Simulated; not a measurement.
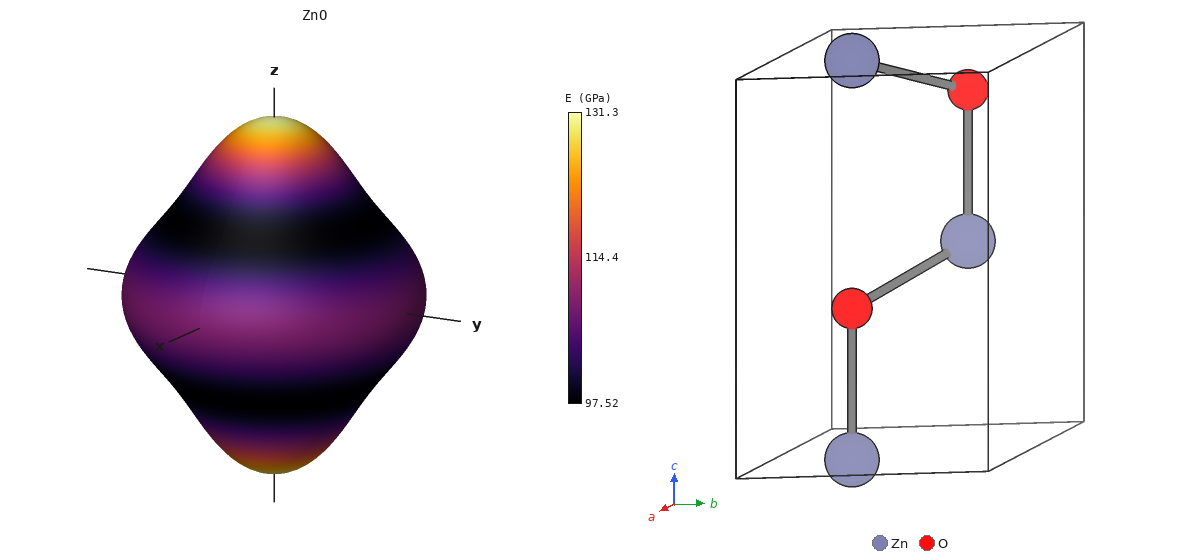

The picture above shows the Young's modulus as a surface whose radius and colour give its value in each direction for ZnO, space group P6_3mc (No. 186). The cell is drawn beside the plot.

Starting cell:
```
CELL_PARAMETERS angstrom
3.24931 0.00000 0.00000
-1.62465 2.81398 0.00000
0.00000 0.00000 5.20571
ATOMIC_POSITIONS crystal
Zn 0.66667 0.33333 0.00000
Zn 0.33333 0.66667 0.50000
O 0.33333 0.66667 0.87901
O 0.66667 0.33333 0.37901
```

Calculation: plane-wave DFT, no spin polarisation; elastic constants in Voigt order on the axes of the given cell. Level: PBE.

```csv
setting,value
k mesh,7×7×4
occupations,fixed
potentials,built-in PAW
wave cutoff,420 eV
density cutoff,1680 eV
program settings,"xc grid level 2, xc grid task forces"
```

Question: How anisotropic is Young's modulus?

Answer: Over all directions E runs from 98 to 131 GPa, a ratio of 1.35.

Question: What is E along the Cartesian axes and along their diagonal?

Answer: E is 109 GPa along x, 109 GPa along y and 131 GPa along z, and 98 GPa along the body diagonal x + y + z.

Keep in mind: cell stressed by over 3 GPa.

Run time: the PBE elastic-constant run behind this (4 atoms in its input) took 2.3 min on 2 threads of Intel Xeon at 2.5 GHz (Skylake/Cascade Lake), with a peak memory of 0.42 GiB. The host was shared, so the time is rough. The program was a development build.
